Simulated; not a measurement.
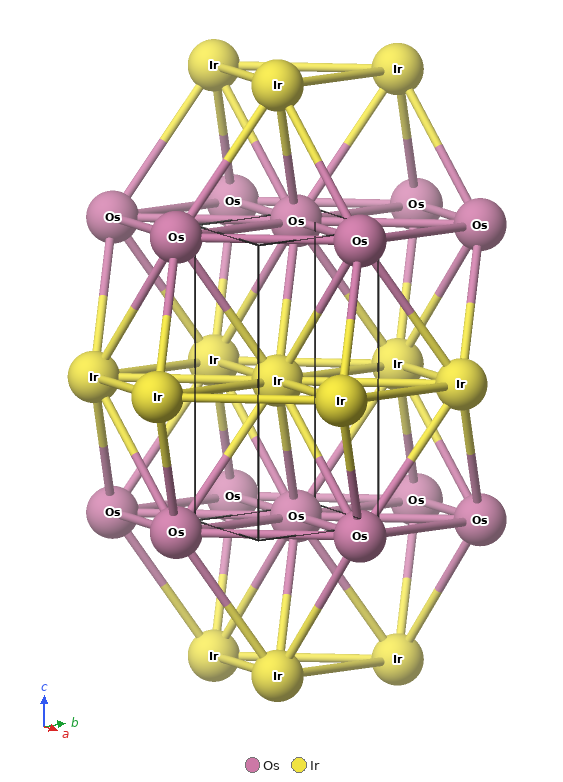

The crystal in a ball-and-stick representation, seen slightly off an axis. The conventional unit cell is drawn as a box. Outside the box, the atoms bonded to those within are drawn. Cell: a = 2.75 Å, b = 2.75 Å, c = 4.38 Å, α = 90.00°, β = 90.00°, γ = 120.00°.

Origin of the cell: a structure listed in the Materials Project. Earlier steps of the study may have refined or changed the cell and positions. The program was used for an electronic-structure calculation on it.

Q: What structure is drawn here?

A: The formula is IrOs. The lattice is primitive hexagonal and the space group P-6m2 (No. 187). In the cell are 1 Ir, 1 Os, which makes 1 formula unit. About every Os there are six Os and six Ir in an anticuboctahedral arrangement (about 2.8 Å to Os, 2.7 Å to Ir). Each Ir atom is coordinated by six Os and six Ir in an anticuboctahedral arrangement (about 2.7 Å to Os, 2.8 Å to Ir). The bonds build a three-dimensional framework.

The calculation used DFT r2SCAN, scalar-relativistic, plane waves, PAW, with plane-wave cutoff 500 eV, Brillouin-zone sampling on an 18×18×10 mesh, Gaussian smearing of 0.1 eV, no spin polarisation.

Q: Is the electronic structure metallic or gapped?

A: A metal: bands cross the Fermi level.

Q: How are the electrons shared out in a Bader analysis?

A: Ir -0.16 e; Os +0.16 e.

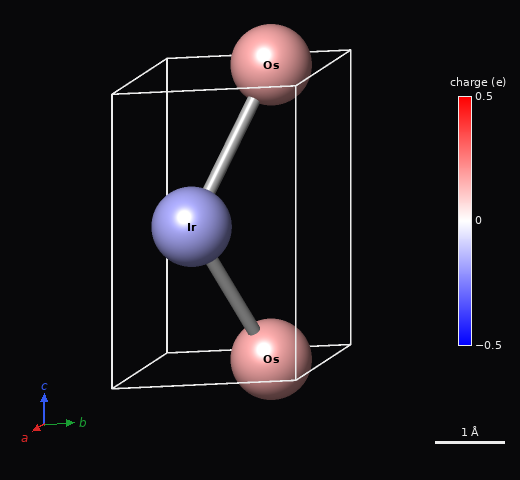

The atoms coloured by those charges. The run's cell of 2 atoms is drawn.

Q: Are forces and stress small enough to call this relaxed?

A: No. All forces vanish to within 0.01 eV/Å. The pressure is -7.6 GPa, so the cell would contract.

The r2SCAN single point behind this (2 atoms in its input) took 79 s on one thread of Arm Neoverse V2. The command was `dft run input.yaml --threads 1 --pin off --max-ram 2560MiB --backend cpu --events-out ev --progress --plain --runs-dir out`. The host was shared with other jobs. The program was a development build.
